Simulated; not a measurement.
The calculation's input:

```
crystal:
  lattice:
    - [3.3003864582, 0.0, 0.0]
    - [-1.6501932291, 2.7549094121, 0.0]
    - [0.0, 0.0, 16.9507399585]
  atoms:
    - { symbol: W, position: [0.3333333333, 0.6666666667, 0.0] }
    - { symbol: S, position: [0.6666666667, 0.3333333333, 0.9080224901] }
    - { symbol: S, position: [0.6666666667, 0.3333333333, 0.0919775099] }
basis:
  ecutwfc: 500
kpoints:
  mp_grid: { grid: [12, 12, 2] }
hamiltonian:
  xc: r2scan
scf:
  occupations: { method: gaussian, width: 0.05 }
output:
  forces: true
  stress: true
  eigenvalues: true
  write_density: true
  write_potential: true
  elf: true
  volumetric_format: npy
```

Command:

```sh
dft run input.yaml --threads 1 --pin off --max-ram 2560MiB --backend cpu --events-out ev --progress --plain --runs-dir out
```

Below, planes, directions and counts refer to the conventional cell (a = 16.95 Å, b = 3.30 Å, c = 5.51 Å, α = 90.00°, β = 90.00°, γ = 90.00°).

Space group Amm2; a structure from a database of computed crystals, not necessarily the ambient phase; changed on purpose from its base cell (strain +0.0375 x Voigt [1, 0, 0, 0, 0, 0], atoms carried along); not relaxed (largest force 0.4 eV/Å).

Method: DFT r2SCAN, scalar-relativistic, plane waves, PAW.

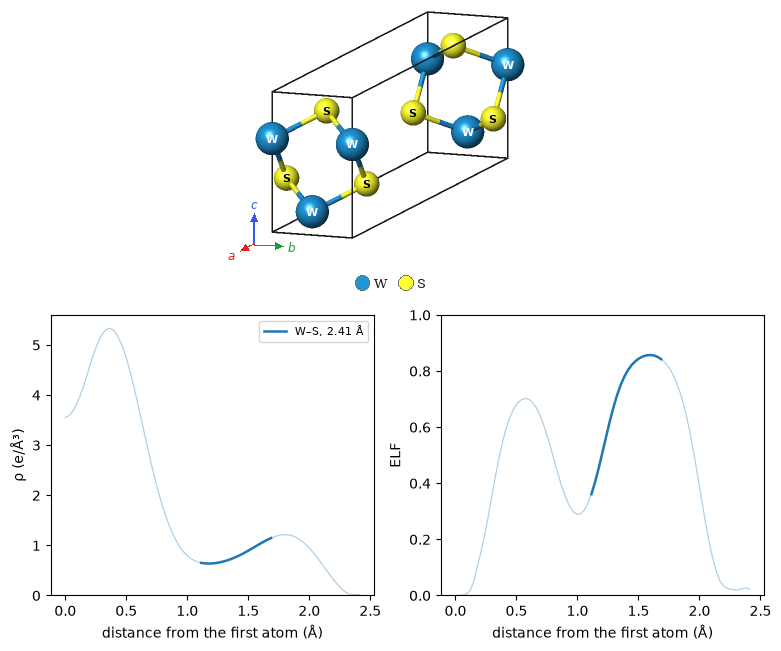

WS₂. Valence electron density and electron localisation function along straight lines between neighbouring atoms. Thin, pale parts lie inside the atomic spheres. The structure is drawn too.

Core electrons are frozen (PAW), and the valence fields are smoothed inside the atomic spheres.

What can be read from the curves?

Answer. W–S (2.41 Å): ρ at the midpoint is about 0.64 e/Å³; the ELF peaks at about 0.85 in the valence shell of S, 0.8 Å from its nucleus, and is about 0.50 at the midpoint.

Cost: the r2SCAN single point behind this (3 atoms in its input) took 97 s on one thread of Intel Xeon at 2.5 GHz (Skylake/Cascade Lake), with a peak memory of 0.75 GiB. The host was shared, so the time is rough. The program was a development build.
